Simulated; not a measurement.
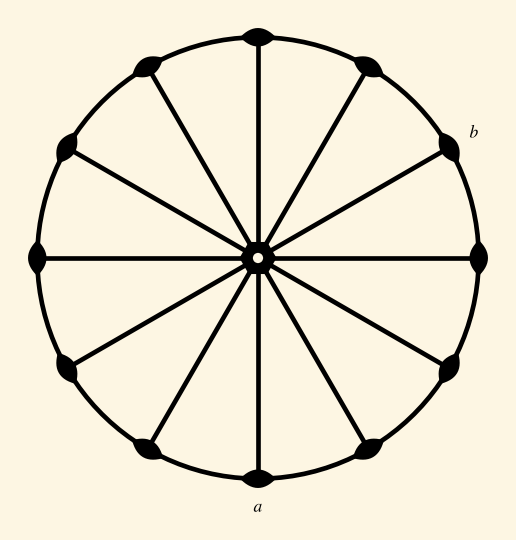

Stereographic projection: heavy lines are mirror planes (a heavy rim: a mirror in the plane of the page); lens, triangle, square and hexagon are 2-, 3-, 4- and 6-fold axes, a lens in an open square is −4, a triangle in an open hexagon −6; thin dashed diameters join the ends of axes that lie in the page; a small open circle marks inversion. The c axis points at the viewer. Computed from the symmetry operations of a computed or model structure of composition BN.

> Identify the point group and its elements.

6/mmm (D6h), order 24, hexagonal system: one sixfold axis, six twofold axes, seven mirror planes, an inversion centre.

> Which physical properties does it allow?

It is centrosymmetric, so neither piezoelectric nor pyroelectric; it is not chiral.

A run of the PBE cell relaxation behind this (4 atoms in its input) needed 11 s (wall time) on 4 threads of Arm Neoverse V1, with a peak memory of 0.34 GiB. The host was shared, and the program was a development build.
